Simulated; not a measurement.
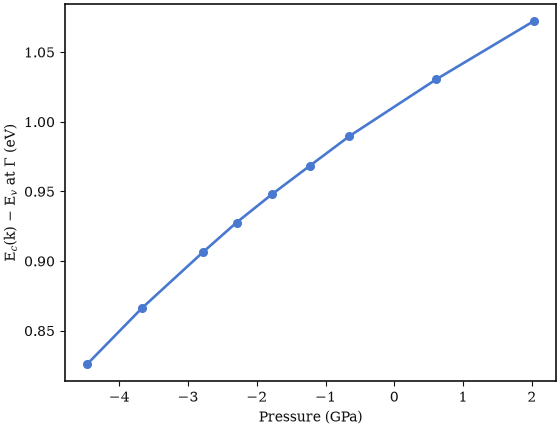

Lowest conduction level at Γ, counted from the valence-band top at Γ.

System: zincblende CdS, space group F-43m (No. 216), 2 atoms in the primitive cell. The cell is scaled uniformly. Computed with an electronic-structure code: PBEsol, all-electron LAPW, no spin polarisation, no spin-orbit coupling, 7×7×7 k mesh, Fermi-Dirac smearing of 0.02 eV.

### How does this level move from −4.5 GPa to 2.0 GPa?

Γ rises by 0.24 eV.

### What is the pressure coefficient?

A straight line through the points has a slope of +38 at Γ (meV per GPa).

The values:
```csv
pressure,Γ (eV),volume (Å³/atom)
−4.5 GPa,0.83,27.02
−3.7 GPa,0.87,26.51
−2.8 GPa,0.91,26.00
−2.3 GPa,0.93,25.74
−1.8 GPa,0.95,25.49
−1.2 GPa,0.97,25.23
−0.7 GPa,0.99,24.98
0.6 GPa,1.03,24.47
2.0 GPa,1.07,23.96
```

LDA, GGA and most meta-GGA functionals understate gaps. The usual form of CdS is wurtzite, though both occur.

Cost: 9 timed runs behind this (inputs of 2 atoms) took 4.5 to 8.1 s of wall time each (median 6 s), on one thread of Intel Xeon 6975P-C (Granite Rapids). The hosts were shared, so the times are rough. The program was a development build.
